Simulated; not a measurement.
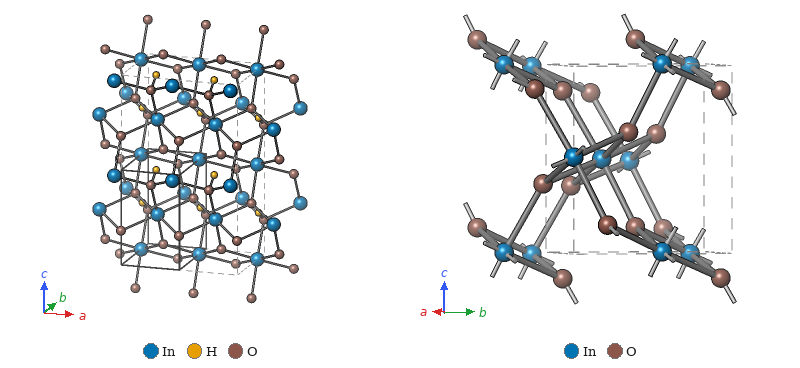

Left: the structure. Right: its underlying net. Nodes are coloured by element. Short stubs are edges that leave the cut-out.

InHO₂ (space group Pmn2_1, No. 31): a calculation's input that goes back to an entry of the Crystallography Open Database (an earlier step may have relaxed or displaced it).

Bonds are taken as H–O below 1.2 Å and In–O below 2.5 Å. Simplification: prune 0- and 1-connected atoms, fold 2-connected ones into links.

The result is a binodal (3,6)-connected, three-periodic net: O is a 3-connected node; In is a 6-connected node, in the ratio 2:1. H drops out. It is the rtl net, known from rutile. It is a single net, without interpenetration.

```csv
node,links,point symbol,coordination sequence
O,3,4.6^2,3 14 19 62 51 144 99 254 163 400
In,6,4^2.6^10.8^3,6 10 38 34 102 74 198 130 326 202
```

The PBEsol single point behind this (16 atoms in its input) took 2.6 s (wall time) on 4 threads (processor not recorded). The program was a development build.
